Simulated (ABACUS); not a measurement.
# Electronic-structure run of InP

- system: InP (2 atoms in the cell)
- method: Kohn-Sham DFT of a periodic cell, MS2, SG15 ONCV 1.2 PBE, no spin polarisation (ABACUS 3.10.1)

The structure derives from an entry of the Crystallography Open Database. It belongs to a series of runs on one base structure; here: bands on the converged density.

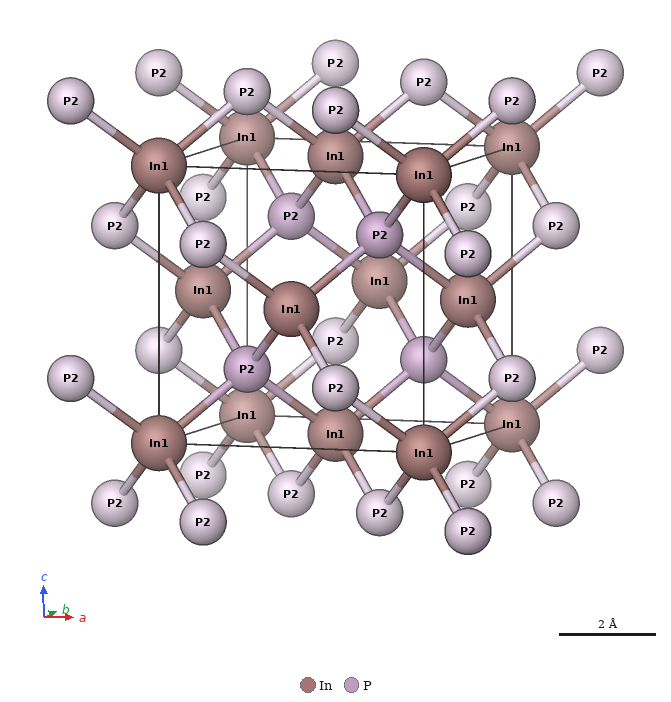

*The structure (ball-and-stick view of the cell 4 times as large as that of the calculation, set on its symmetry axes, seen slightly off an axis; neighbours outside the cell are drawn fainter; atoms are numbered from 1 in the order of the input).*

Near neighbours in the crystal (not all of them lie inside the picture): In has 4 P at 2.54 Å; P has 4 In at 2.54 Å.

Key numbers

- outcome: converged
- space group (tolerance 0.01 Å): F-43m (216)
- electrons treated: 18
- Fermi energy of the self-consistent step: 9.893 eV
- gap on the band path: 1.21 eV
- hardware: 4 threads of Intel Xeon (Granite Rapids), 12 GiB of memory available, shared host
- wall time: 60 s (CPU time 4 min)
- peak memory: 0.48 GiB

Input file
```
INPUT_PARAMETERS
suffix              InP
calculation         nscf
basis_type          pw
pseudo_dir          ./
symmetry            -1
dft_functional      MGGA_X_MS2+GGA_C_REGTPSS
ecutwfc             82.0
pseudo_rcut         7
nspin               1
nbands              19
ks_solver           dav
smearing_method     fd
smearing_sigma      0.00367493
scf_thr             1e-08
scf_nmax            100
mixing_type         broyden
mixing_beta         0.7
mixing_tau          1
init_chg            file
pw_diag_thr         1e-07
out_band            1
kpar                4
```

File STRU
```
ATOMIC_SPECIES
In 114.8180 In_ONCV_PBE-1.2.upf
P 30.9738 P_ONCV_PBE-1.2.upf

LATTICE_CONSTANT
1.8897261246

LATTICE_VECTORS
4.1443528400 0.0000000000 0.0000000000
2.0721764200 3.5891148417 0.0000000000
2.0721764200 1.1963716139 3.3838499240

ATOMIC_POSITIONS
Direct

In
0.0
1
0.0000000000 0.0000000000 0.0000000000 1 1 1

P
0.0
1
0.7500000000 0.7500000000 0.7500000000 1 1 1
```

File KPT
```
K_POINTS
12
Line
0.00000000 0.00000000 0.00000000 10 // G
0.50000000 0.00000000 0.50000000 10 // X
0.50000000 0.25000000 0.75000000 10 // W
0.37500000 0.37500000 0.75000000 10 // K
0.00000000 0.00000000 0.00000000 10 // G
0.50000000 0.50000000 0.50000000 10 // L
0.62500000 0.25000000 0.62500000 10 // U
0.50000000 0.25000000 0.75000000 10 // W
0.50000000 0.50000000 0.50000000 10 // L
0.37500000 0.37500000 0.75000000 1 // K
0.62500000 0.25000000 0.62500000 10 // U
0.50000000 0.00000000 0.50000000 1 // X
```

Run as:
```bash
OMP_NUM_THREADS=1 mpirun -np 4 abacus > log
```

Output
```
ABACUS v3.10.1

               Atomic-orbital Based Ab-initio Computation at UStc

 ------------------------------------------------------------------------------------

 READING GENERAL INFORMATION
                           global_out_dir = OUT.InP/
                           global_in_card = INPUT
                               pseudo_dir = ./
                              orbital_dir =
                                    DSIZE = 4
                                    GSIZE = 1

 READING UNITCELL INFORMATION
                                    ntype = 2
                  lattice constant (Bohr) = 1.88973
              lattice constant (Angstrom) = 1

 READING ATOM TYPE 1
                               atom label = In
                      L=0, number of zeta = 1
                      L=1, number of zeta = 1
                      L=2, number of zeta = 1
             number of atom for this type = 1

 READING ATOM TYPE 2
                               atom label = P
                      L=0, number of zeta = 1
                      L=1, number of zeta = 1
                      L=2, number of zeta = 1
             number of atom for this type = 1

                        TOTAL ATOM NUMBER = 2
DIRECT COORDINATES
    atom                   x                   y                   z     mag                  vx                  vy                  vz
taud_In1            0.0000000000        0.0000000000        0.0000000000  0.0000        0.0000000000        0.0000000000        0.0000000000
taud_P1            0.7500000000        0.7500000000        0.7500000000  0.0000        0.0000000000        0.0000000000        0.0000000000

                          Volume (Bohr^3) = 339.666
                             Volume (A^3) = 50.3332

 Lattice vectors: (Cartesian coordinate: in unit of a_0)
             +4.14435                  +0                  +0
             +2.07218            +3.58911                  +0
             +2.07218            +1.19637            +3.38385
 Reciprocal vectors: (Cartesian coordinate: in unit of 2 pi/a_0)
            +0.241292            -0.13931          -0.0985071
                   -0            +0.27862          -0.0985071
                   +0                  -0           +0.295521
 The esolver type has been set to : ksdft_pw

                PAO radial cut off (Bohr) = 7

 Read in pseudopotential file is In_ONCV_PBE-1.2.upf
                     pseudopotential type = NC
          exchange-correlation functional = PBE
                 nonlocal core correction = 0
                        valence electrons = 13
                                     lmax = 2
                           number of zeta = 0
                     number of projectors = 6
                           L of projector = 0
                           L of projector = 0
                           L of projector = 1
                           L of projector = 1
                           L of projector = 2
                           L of projector = 2
 XC functional updated to : MGGA_X_MS2+GGA_C_REGTPSS
          exchange-correlation functional = MGGA_X_MS2+GGA_C_REGTPSS
                PAO radial cut off (Bohr) = 7

 Read in pseudopotential file is P_ONCV_PBE-1.2.upf
                     pseudopotential type = NC
          exchange-correlation functional = PBE
                 nonlocal core correction = 0
                        valence electrons = 5
                                     lmax = 1
                           number of zeta = 0
                     number of projectors = 4
                           L of projector = 0
                           L of projector = 0
                           L of projector = 1
                           L of projector = 1
 XC functional updated to : MGGA_X_MS2+GGA_C_REGTPSS
          exchange-correlation functional = MGGA_X_MS2+GGA_C_REGTPSS
     initial pseudo atomic orbital number = 0

 SETUP THE ELECTRONS NUMBER
            electron number of element In = 13
      total electron number of element In = 13
             electron number of element P = 5
       total electron number of element P = 5
            AUTOSET number of electrons:  = 18
                           occupied bands = 9
                                   NBANDS = 19
                                   NLOCAL = 18

%%%%%%%%%%%%%%%%%%%%%%%%%%%%%%%%%%%%%%%%%%%%%%%%%%%%%%%%%%%%%%%%%%%%%%%%%%%%%%%%%%%%%%%%%%%%%%%%%%%%%%%%%%
 Warning: the number of valence electrons in pseudopotential > 3 for In: [Kr] 4d10 5s2 5p1
 Pseudopotentials with additional electrons can yield (more) accurate outcomes, but may be less efficient.
 If you're confident that your chosen pseudopotential is appropriate, you can safely ignore this warning.
%%%%%%%%%%%%%%%%%%%%%%%%%%%%%%%%%%%%%%%%%%%%%%%%%%%%%%%%%%%%%%%%%%%%%%%%%%%%%%%%%%%%%%%%%%%%%%%%%%%%%%%%%%

 SETUP THE PLANE WAVE BASIS
 energy cutoff for charge/potential (unit:Ry) = 328
            fft grid for charge/potential = [ 45, 45, 45 ]
                        fft grid division = [ 1, 1, 1 ]
        big fft grid for charge/potential = [ 45, 45, 45 ]
                                     nbxx = 91125
                                     nrxx = 91125

 SETUP PLANE WAVES FOR CHARGE/POTENTIAL
                    number of plane waves = 34327
                         number of sticks = 1393

 PARALLEL PW FOR CHARGE/POTENTIAL
     PROC   COLUMNS(POT)             PW
        1           1393          34327
 --------------- sum -------------------
        1           1393          34327
                            number of |g| = 342
                                  max |g| = 29.6641
                                  min |g| = 0

----------- Double Check Mixing Parameters Begin ------------
mixing_type: broyden
mixing_beta: 0.7
mixing_gg0: 1
mixing_gg0_min: 0.1
mixing_ndim: 8
----------- Double Check Mixing Parameters End ------------

 SETUP K-POINTS
                                    nspin = 1
                                   nkstot = 102
K-POINTS DIRECT COORDINATES
 KPOINTS    DIRECT_X    DIRECT_Y    DIRECT_Z  WEIGHT
       1  0.00000000  0.00000000  0.00000000  1.0000
       2  0.05000000  0.00000000  0.05000000  1.0000
       3  0.10000000  0.00000000  0.10000000  1.0000
       4  0.15000000  0.00000000  0.15000000  1.0000
       5  0.20000000  0.00000000  0.20000000  1.0000
       6  0.25000000  0.00000000  0.25000000  1.0000
       7  0.30000000  0.00000000  0.30000000  1.0000
       8  0.35000000  0.00000000  0.35000000  1.0000
       9  0.40000000  0.00000000  0.40000000  1.0000
      10  0.45000000  0.00000000  0.45000000  1.0000
      11  0.50000000  0.00000000  0.50000000  1.0000
      12  0.50000000  0.02500000  0.52500000  1.0000
      13  0.50000000  0.05000000  0.55000000  1.0000
      14  0.50000000  0.07500000  0.57500000  1.0000
      15  0.50000000  0.10000000  0.60000000  1.0000
      16  0.50000000  0.12500000  0.62500000  1.0000
      17  0.50000000  0.15000000  0.65000000  1.0000
      18  0.50000000  0.17500000  0.67500000  1.0000
      19  0.50000000  0.20000000  0.70000000  1.0000
      20  0.50000000  0.22500000  0.72500000  1.0000
      21  0.50000000  0.25000000  0.75000000  1.0000
      22  0.48750000  0.26250000  0.75000000  1.0000
      23  0.47500000  0.27500000  0.75000000  1.0000
      24  0.46250000  0.28750000  0.75000000  1.0000
      25  0.45000000  0.30000000  0.75000000  1.0000
      26  0.43750000  0.31250000  0.75000000  1.0000
      27  0.42500000  0.32500000  0.75000000  1.0000
      28  0.41250000  0.33750000  0.75000000  1.0000
      29  0.40000000  0.35000000  0.75000000  1.0000
      30  0.38750000  0.36250000  0.75000000  1.0000
[... 72 further k points ...]

           k-point number in this process = 26
       minimum distributed K point number = 25

[... K-POINTS CARTESIAN COORDINATES: 26 rows ...]

[... K-POINTS DIRECT COORDINATES: 26 rows ...]

 SETUP PLANE WAVES FOR WAVE FUNCTIONS
     energy cutoff for wavefunc (unit:Ry) = 82
              fft grid for wave functions = [ 45, 45, 45 ]
                    number of plane waves = 5161
                         number of sticks = 397

 PARALLEL PW FOR WAVE FUNCTIONS
     PROC   COLUMNS(POT)             PW
        1            397           5161
 --------------- sum -------------------
        1            397           5161

 SETUP NONLOCAL PSEUDOPOTENTIALS IN PLANE WAVE BASIS
 In non-local projectors:
 projector 1 L=0
 projector 2 L=0
 projector 3 L=1
 projector 4 L=1
 projector 5 L=2
 projector 6 L=2
 P non-local projectors:
 projector 1 L=0
 projector 2 L=0
 projector 3 L=1
 projector 4 L=1
      TOTAL NUMBER OF NONLOCAL PROJECTORS = 26

 Init Non-Local PseudoPotential table :
 Init Non-Local-Pseudopotential done.

                                     npwx = 4280

 -------------------------------------------
 NONSELF-CONSISTENT
 -------------------------------------------
                                 init_chg = file
 try to read charge from file
 Read in the charge density: OUT.InP//InP-CHARGE-DENSITY.restart
 try to read kinetic energy density from file
 Read in the kinetic energy density: OUT.InP//InP-TAU-DENSITY.restart

 PW ALGORITHM --------------- ION=   1  ELEC=   1--------------------------------
 k(1/102) Iter steps (avg)=14 threshold=1e-07
 k(2/102) Iter steps (avg)=14 threshold=1e-07
 k(3/102) Iter steps (avg)=14 threshold=1e-07
 k(4/102) Iter steps (avg)=14 threshold=1e-07
 k(5/102) Iter steps (avg)=14 threshold=1e-07
 k(6/102) Iter steps (avg)=17 threshold=1e-07
 k(7/102) Iter steps (avg)=21 threshold=1e-07
 k(8/102) Iter steps (avg)=28 threshold=1e-07
 k(9/102) Iter steps (avg)=43 threshold=1e-07
 k(10/102) Iter steps (avg)=35 threshold=1e-07
 k(11/102) Iter steps (avg)=28 threshold=1e-07
 k(12/102) Iter steps (avg)=29 threshold=1e-07
 k(13/102) Iter steps (avg)=32 threshold=1e-07
 k(14/102) Iter steps (avg)=26 threshold=1e-07
 k(15/102) Iter steps (avg)=25 threshold=1e-07
 k(16/102) Iter steps (avg)=20 threshold=1e-07
 k(17/102) Iter steps (avg)=23 threshold=1e-07
 k(18/102) Iter steps (avg)=28 threshold=1e-07
 k(19/102) Iter steps (avg)=31 threshold=1e-07
 k(20/102) Iter steps (avg)=49 threshold=1e-07
 k(21/102) Iter steps (avg)=41 threshold=1e-07
 k(22/102) Iter steps (avg)=35 threshold=1e-07
 k(23/102) Iter steps (avg)=27 threshold=1e-07
 k(24/102) Iter steps (avg)=25 threshold=1e-07
 k(25/102) Iter steps (avg)=24 threshold=1e-07
 k(26/102) Iter steps (avg)=28 threshold=1e-07
[... levels at 26 k points of this process ...]

 Density error is 0.00000000000
                          Error Threshold = 1.00000000000e-07
----------------------------------------------------------
     Energy           Rydberg                 eV
----------------------------------------------------------
 E_KohnSham     -116.0519745257      -1578.9681177006
 E_KS(sigma->0) -116.0519745044      -1578.9681174102
 E_Harris       -116.0519745257      -1578.9681177006
 E_band         -0.8930301379        -12.1502983610
 E_one_elec     -40.8664594969       -556.0167062437
 E_Hartree      30.1185652080        409.7841024130
 E_xc           -15.5836758983       -212.0267880027
 E_Ewald        -89.7204042958       -1220.7087252864
 E_entropy(-TS) -0.0000000427        -0.0000005807
 E_descf        0.0000000000         0.0000000000
 E_exx          0.0000000000         0.0000000000
 E_Fermi        0.7277438407         9.9014629179
----------------------------------------------------------

 charge density convergence is achieved
 final etot is -1578.9681177 eV
 EFERMI = 9.9014629179 eV

 STATE ENERGY(eV) AND OCCUPATIONS    NSPIN == 1
 1/26 kpoint (Cartesian) = 0.0000 0.0000 0.0000 (4279 pws)
       1       -4.69944      0.0196078
       2       -4.69944      0.0196078
       3       -4.69944      0.0196078
       4       -4.52484      0.0196078
       5       -4.52484      0.0196078
       6       -3.30555      0.0196078
       7        9.26005      0.0196078
       8        9.26005      0.0196078
       9        9.26005      0.0196078
      10        10.4717    2.18518e-07
      11        13.8386    1.24322e-36
      12        13.8386    1.24322e-36
      13        13.8386    1.24322e-36
      14        18.2283    9.24959e-75
      15        19.6139    8.53139e-87
      16        19.6139    8.53137e-87
      17        20.9799        0.00000
      18        20.9799        0.00000
      19        20.9799        0.00000

 2/26 kpoint (Cartesian) = 0.012065 -0.0069655 0.0098507 (4280 pws)
       1       -4.71457      0.0196078
       2       -4.69641      0.0196078
       3       -4.69641      0.0196078
       4       -4.52589      0.0196078
       5       -4.52386      0.0196078
       6       -3.25679      0.0196078
       7        8.83892      0.0196078
       8        9.15658      0.0196078
       9        9.15658      0.0196078
      10        10.8897    5.11665e-11
      11        13.6982    2.06073e-35
      12        13.9822    7.03876e-38
      13        13.9822    7.03876e-38
      14        18.4501    1.09727e-76
      15        19.0397    8.28974e-82
      16        19.6417    4.89926e-87
      17        21.0664        0.00000
      18        21.0664        0.00000
      19        21.3769        0.00000

 3/26 kpoint (Cartesian) = 0.024129 -0.013931 0.019701 (4272 pws)
       1       -4.75434      0.0196078
       2       -4.68760      0.0196078
       3       -4.68760      0.0196078
       4       -4.52933      0.0196078
       5       -4.52103      0.0196078
       6       -3.11623      0.0196078
       7        8.10695      0.0196078
       8        8.88408      0.0196078
       9        8.88408      0.0196078
      10        11.5977    3.62686e-17
      11        13.3514    2.12231e-32
      12        14.3750    2.72690e-41
      13        14.3750    2.72690e-41
      14        18.0733    2.05433e-73
      15        19.1074    2.14080e-82
      16        19.7244    9.37216e-88
      17        21.3258        0.00000
      18        21.3258        0.00000
      19        21.8578        0.00000

 4/26 kpoint (Cartesian) = 0.036194 -0.020897 0.029552 (4260 pws)
       1       -4.80728      0.0196078
       2       -4.67373      0.0196078
       3       -4.67373      0.0196078
       4       -4.53533      0.0196078
       5       -4.51660      0.0196078
       6       -2.89656      0.0196078
       7        7.33043      0.0196078
       8        8.51861      0.0196078
       9        8.51861      0.0196078
      10        12.2764    4.61178e-23
      11        12.9245    1.08414e-28
      12        14.9412    3.29422e-46
      13        14.9412    3.29422e-46
      14        17.2721    1.87055e-66
      15        19.8603    6.17572e-89
      16        19.9770        0.00000
      17        21.7573        0.00000
      18        21.7573        0.00000
      19        22.2773        0.00000

 5/26 kpoint (Cartesian) = 0.048258 -0.027862 0.039403 (4252 pws)
       1       -4.86348      0.0196078
       2       -4.65601      0.0196078
       3       -4.65601      0.0196078
       4       -4.54347      0.0196078
       5       -4.51103      0.0196078
       6       -2.61107      0.0196078
       7        6.55229      0.0196078
       8        8.12531      0.0196078
       9        8.12531      0.0196078
      10        12.4998    5.28882e-25
      11        12.7720    2.28753e-27
      12        15.6166    4.47864e-52
      13        15.6166    4.47864e-52
      14        16.7849    3.19068e-62
      15        20.0462        0.00000
      16        20.9917        0.00000
      17        22.3588        0.00000
      18        22.3588        0.00000
      19        22.7571        0.00000

 6/26 kpoint (Cartesian) = 0.060323 -0.034828 0.049254 (4256 pws)
       1       -4.91661      0.0196078
       2       -4.63605      0.0196078
       3       -4.63605      0.0196078
       4       -4.55293      0.0196078
       5       -4.50485      0.0196078
       6       -2.27253      0.0196078
       7        5.78880      0.0196078
       8        7.74735      0.0196078
       9        7.74735      0.0196078
      10        12.1243    9.66938e-22
      11        12.9315    9.40941e-29
      12        16.3605    1.54785e-58
      13        16.3605    1.54785e-58
      14        16.7729    4.05580e-62
      15        20.2756        0.00000
      16        22.0291        0.00000
      17        23.1247        0.00000
      18        23.1247        0.00000
      19        23.3985        0.00000

[... levels at 20 further k points ...]

 --------------------------------------------
 !FINAL_ETOT_IS -1578.968117700567 eV
 --------------------------------------------

 Output bands in file: OUT.InP/BANDS_1.dat
```
